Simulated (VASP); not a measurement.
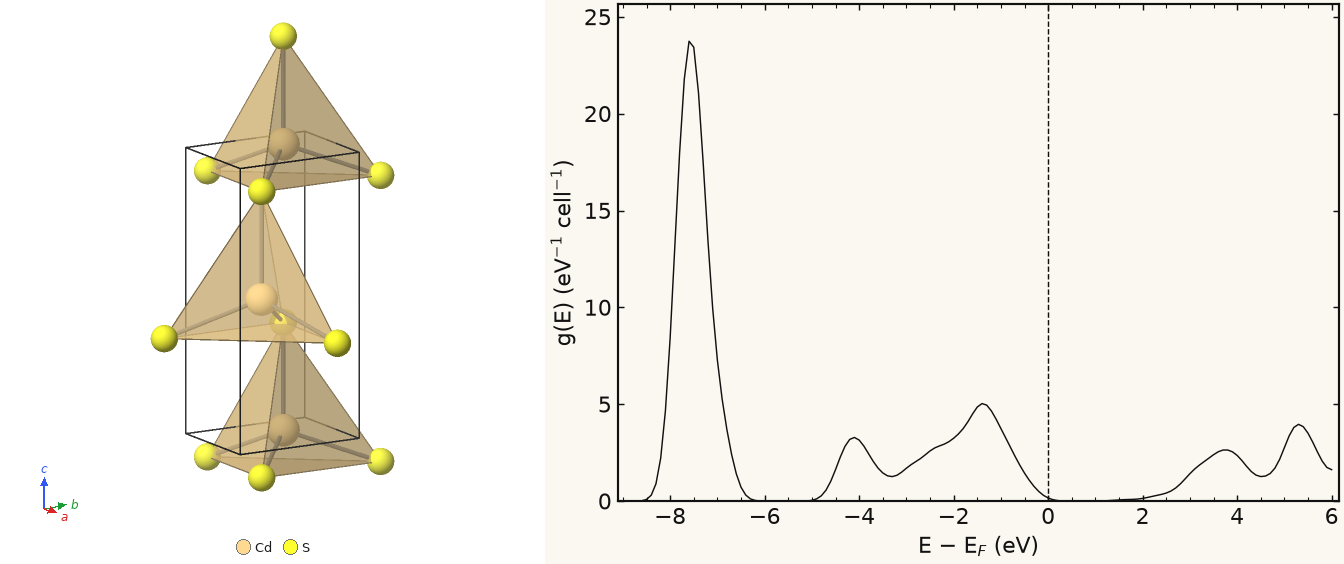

Describe the figure.

Density of states of wurtzite CdS, space group P6_3mc, 4 atoms in the cell (a = 4.131 Å, c = 6.725 Å (hexagonal axes)), beside the structure. VASP 6.6.1; PBEsol, VASP PAW PBE potentials, release 64 (Cd, S), no spin polarisation, no spin-orbit coupling, 9×9×4 k mesh, 520 eV cutoff. Energies are counted from the Fermi level. The DOS curve is built from the levels of the k mesh with Gaussians 0.55 eV wide, which also blur the band edges; ripples of that width can come from the mesh.

There is a gap; over the k points computed it is 1.08 eV (direct to within 0.02 eV). Within the window shown, the tallest peak of the filled states lies 7.4 eV under the valence-band top, at about 24 states per eV and cell.

The PAW data sets were made with another functional. LDA, GGA and most meta-GGA functionals understate gaps. The cell was derived from a database entry in an earlier step, so it needn't be the measured one.

The PBEsol band structure behind this (4 atoms in its input) needed 84 s on one MPI rank of Intel Xeon Platinum 8488C (Sapphire Rapids). Command: `mpirun -np 1 vasp_std > vasp.out`. The host was shared, so the time is rough.
